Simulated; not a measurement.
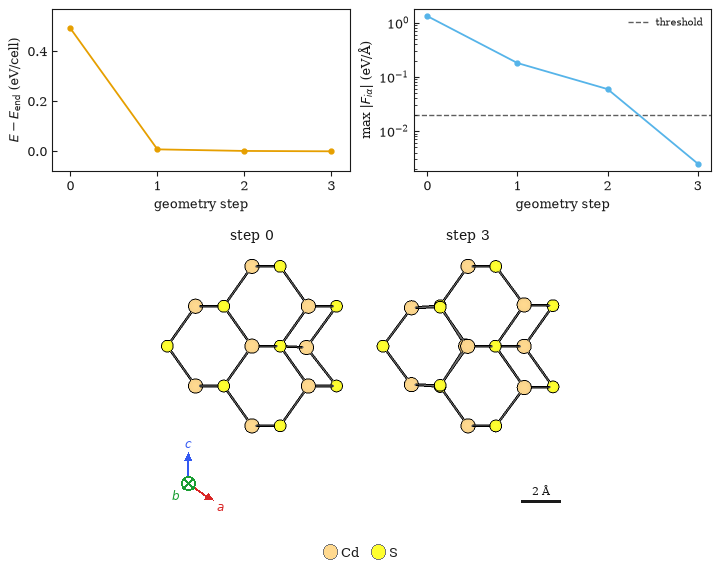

First and last geometry of a relaxation of a defect cell of composition Cd$_{9}$S$_{8}$, with the history of the run. The picture is a ball-and-stick view of the atoms within 5.0 Å of the atom that moves most (axes of the conventional cell (2 times the calculation's cell)), seen along the b axis. Lengths and directions refer to the drawn axes.

Case: Cd interstitial, charge +0, atoms relaxed.

Computed with DFT PBEsol, scalar-relativistic, plane waves, PAW. Settings: plane-wave cutoff 420 eV; k-point mesh 2 × 2 × 2; occupations gaussian; smearing width 0.02 eV; no spin polarisation; atoms relaxed in a fixed cell; force threshold 0.02 eV/Å; at most 60 steps.

> Did the run converge, and what did it change?

It converged. After 3 geometry steps the energy has fallen by 0.492 eV per cell of the calculation. Largest force component: 1.3 eV/Å at the start, 0.0025 eV/Å at the end. The atom that moves furthest is a Cd atom (0.12 Å along [−1 0 −1]). Largest moves by element: Cd 0.12 Å, S 0.06 Å. The cell doesn't change. Some distances before and after: Cd–Cd 2.814 → 3.016 Å, Cd–Cd 2.853 → 3.018 Å, Cd–Cd 2.875 → 3.019 Å, Cd–S 2.454 → 2.574 Å. Bond angles that change, for instance: S–Cd–S 109.5° → 115.3°, S–Cd–S 113.2° → 109.7°, S–Cd–S 105.8° → 109.2°.

Limits of the set-up: the k-point mesh may be coarse for a cell with partly filled bands; the periodic images lie only 8.2 Å apart, so the values are limited by the cell's size.

Cost: the PBEsol relaxation behind this (17 atoms in its input) took 21 s of wall time on 4 threads of Intel Xeon 6975P-C (Granite Rapids), with a peak memory of 1.4 GiB. The command was `dft run input.yaml --threads 4 --pin off --max-ram 8192MiB --backend cpu --events-out ev --progress --plain --runs-dir out`. The host was shared, so the time is rough. The program was a development build.
